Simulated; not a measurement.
System: ZnO₂.

```
Zn O
1.0
     4.86879    0.00000    0.00000
     0.00000    4.86879    0.00000
     0.00000    0.00000    4.86879
Zn O
4 8
Direct
  0.00000 0.50000 0.50000
  0.50000 0.50000 0.00000
  0.50000 0.00000 0.50000
  0.00000 0.00000 0.00000
  0.41248 0.08752 0.91248
  0.08752 0.91248 0.41248
  0.91248 0.41248 0.08752
  0.58752 0.58752 0.58752
  0.41248 0.41248 0.41248
  0.08752 0.58752 0.91248
  0.91248 0.08752 0.58752
  0.58752 0.91248 0.08752
```

Space group Pa-3; a cell that goes back to a database of computed crystals (as listed there, or changed since), not necessarily the ambient phase.

Theory: DFT PBEsol, scalar-relativistic, plane waves, PAW.

Q: What can the converged valence pseudo-density and electron localisation function tell about the bonding?

A: O–O (1.48 Å): ρ at the midpoint is about 1.8 e/Å³; the ELF peaks at about 0.70 between the atoms.
Zn–O (2.10 Å): ρ at the midpoint is about 0.47 e/Å³; the ELF peaks at about 0.90 in the valence shell of O, 0.6 Å from its nucleus, and is about 0.20 at the midpoint (no shared electron pair shows on this line).

Q: Metal or insulator at this level of theory?

A: It is gapped, with a Kohn–Sham gap of 2.2 eV on the k-point mesh (the band edges may lie off the mesh, which would make the gap smaller).

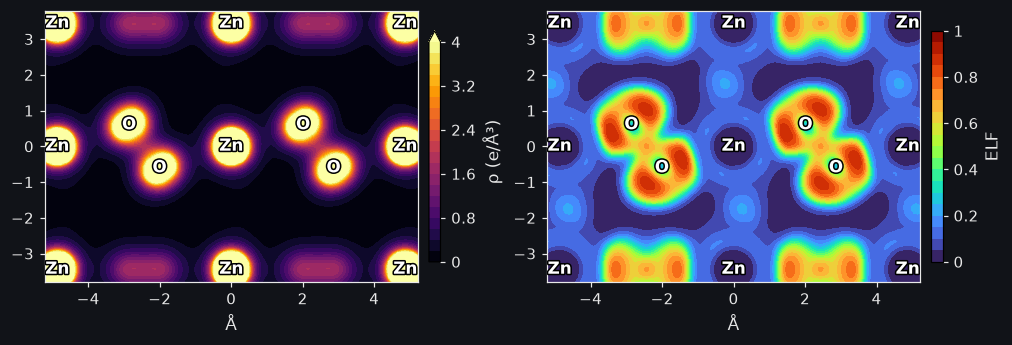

Computed valence pseudo-density and electron localisation function on the (110) plane of the conventional cell, in this order. Atoms just off the plane (O, 0.6 Å away) can leave unmarked features too.

Core electrons are frozen (PAW), and the valence fields are smoothed inside the atomic spheres.

Time and hardware: the PBEsol single point behind this (12 atoms in its input) took 8.2 s (wall time) on 2 threads of Arm Neoverse V1, with a peak memory of 0.46 GiB. Launch command: `dft run input.yaml --threads 2 --pin off --max-ram 5120MiB --backend cpu --events-out ev --progress --plain --runs-dir out`. The host was shared, and the program was a development build.
